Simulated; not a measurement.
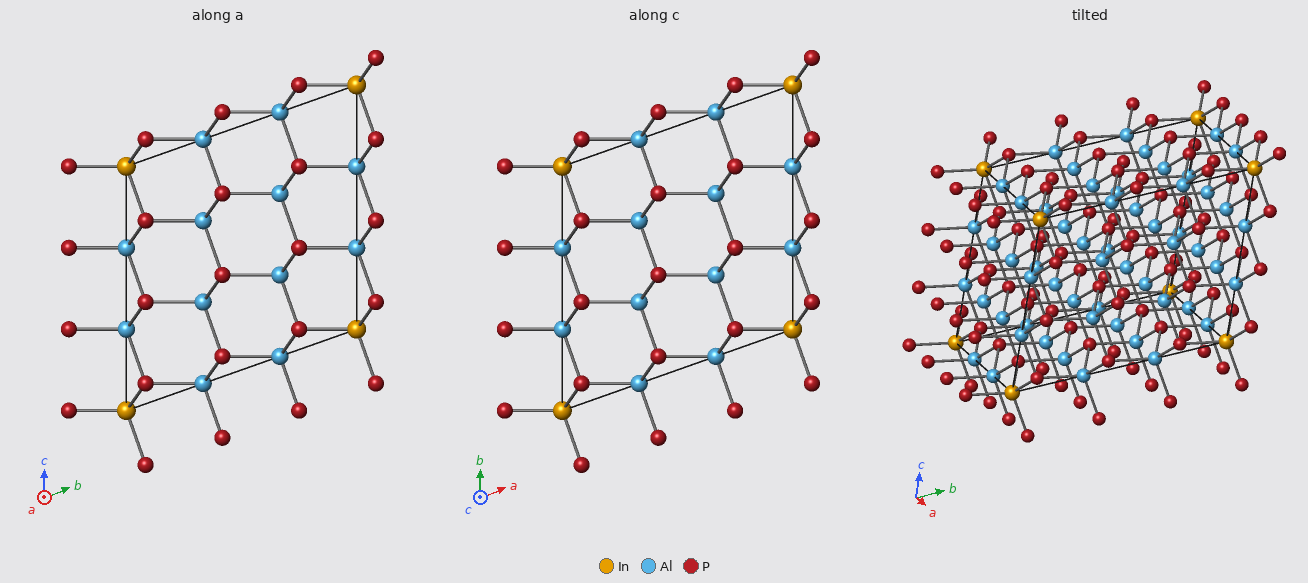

A ball-and-stick rendering, viewed along the a axis, along the c axis and slightly off an axis. The simulation cell is drawn as a box. Some atoms of the next cells are drawn as well.

Cell constants: a = 11.56 Å, b = 11.56 Å, c = 11.56 Å, α = 60.00°, β = 60.00°, γ = 60.00°.

Treated as bonds: Al–P up to 2.96 Å, In–P up to 2.97 Å (cut-off distances).

The composition is Al$_{26}$InP$_{27}$.

Question: Which Bravais lattice does it have?

Answer: Face-centred cubic.

Question: What is the coordination of Al?

Answer: Each Al has four P in a tetrahedral arrangement at about 2.4 Å.

Question: Which atoms are bonded to In?

Answer: Each In has four P in a tetrahedral arrangement at about 2.4 Å.

Question: How do the bonded atoms link up through the crystal?

Answer: The bonds build a three-dimensional framework.

The structure was taken from a structure as deposited in the Crystallography Open Database, repeated into a supercell with a point defect put in. Earlier steps of the study may have refined or changed the cell and positions. An electronic-structure calculation with the program was run on it.

At this level of theory the cell isn't at rest (force components up to 1.2 eV/Å), so its distances can differ from those at equilibrium, the more so the softer the solid.

The run behind this (54 atoms in its input) took 54 s of wall time on one thread of Arm Neoverse V2, with a peak memory of 1.6 GiB. The command was `dft run input.yaml --threads 1 --pin off --max-ram 3072MiB --backend cpu --events-out ev --progress --plain --runs-dir out`. The host was shared with other jobs. The program was a development build.
